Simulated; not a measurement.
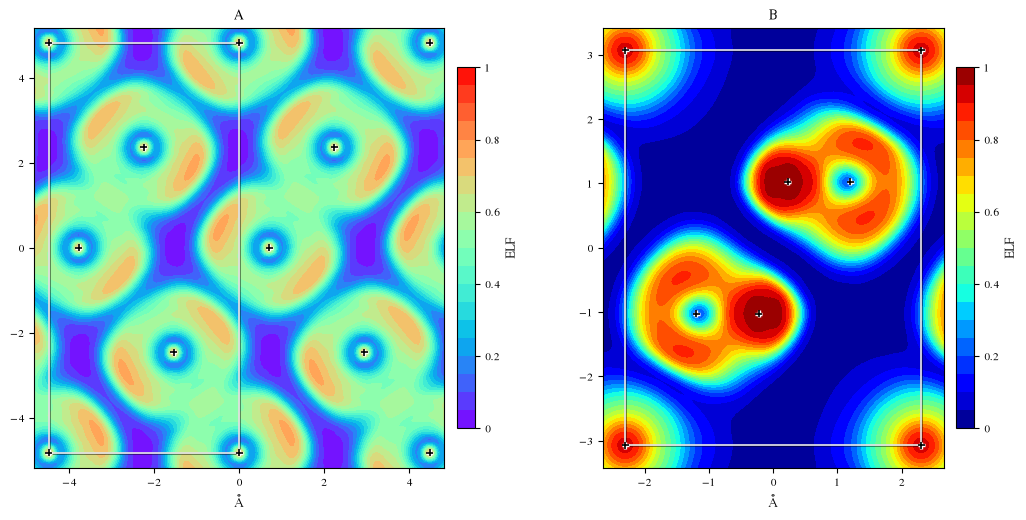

The ELF of 2 systems, each on a plane through atoms (crosses mark nuclei in the plane).

Computed with DFT PBE+D3(BJ), scalar-relativistic, plane waves, PAW.

System 1: I, the (100) plane of the conventional cell. Space group Cmce.

```cif
data_structure
_symmetry_space_group_name_H-M 'P 1'
_symmetry_Int_Tables_number 1
_cell_length_a 7.3438
_cell_length_b 4.4811
_cell_length_c 9.6521
_cell_angle_alpha 90.000
_cell_angle_beta 90.000
_cell_angle_gamma 90.000
_cell_volume 317.63
loop_
_atom_site_label
_atom_site_type_symbol
_atom_site_fract_x
_atom_site_fract_y
_atom_site_fract_z
_atom_site_occupancy
I1 I 0.00000 0.17114 0.87757 1
I2 I 0.50000 0.67114 0.87757 1
I3 I 0.00000 0.67114 0.62243 1
I4 I 0.50000 0.17114 0.62243 1
I5 I 0.00000 0.82886 0.12243 1
I6 I 0.50000 0.32886 0.12243 1
I7 I 0.00000 0.32886 0.37757 1
I8 I 0.50000 0.82886 0.37757 1
```

System 2: CdH2O2, the (110) plane of the conventional cell. Space group P-3m1; a structure from a database of computed crystals, not necessarily the ambient phase.

```
Cd H O
1.0
     3.54599    0.00000    0.00000
    -1.77300    3.07092    0.00000
     0.00000    0.00000    4.60026
Cd H O
1 2 2
Direct
  0.00000 0.00000 0.00000
  0.66667 0.33333 0.54861
  0.33333 0.66667 0.45139
  0.66667 0.33333 0.76015
  0.33333 0.66667 0.23985
```

Question: Match each panel to its system.

Answer: Panel A is system 1, I: the plane holds I. I–I (2.82 Å): the ELF reaches about 0.60 near the midpoint. Panel B is system 2, CdH2O2: the plane holds Cd, H and O. O–H (0.97 Å): the ELF climbs to about 1 towards the hydrogen, as it does in any bond to H (an ordinary covalent bond to hydrogen).

Of two timed runs behind this (PBE+D3(BJ) cell relaxation; inputs of 4 to 5 atoms), the shorter took 8.4 s of wall time and the longer 79 s, on 1 to 2 threads of AMD EPYC 9R14 (Zen 4) or Intel Xeon Platinum 8488C (Sapphire Rapids). Launch command of the longer: `dft run input.yaml --threads 1 --pin off --max-ram 2560MiB --backend cpu --events-out ev --progress --plain --runs-dir out`. The hosts were shared, so the times are rough. The program was a development build.
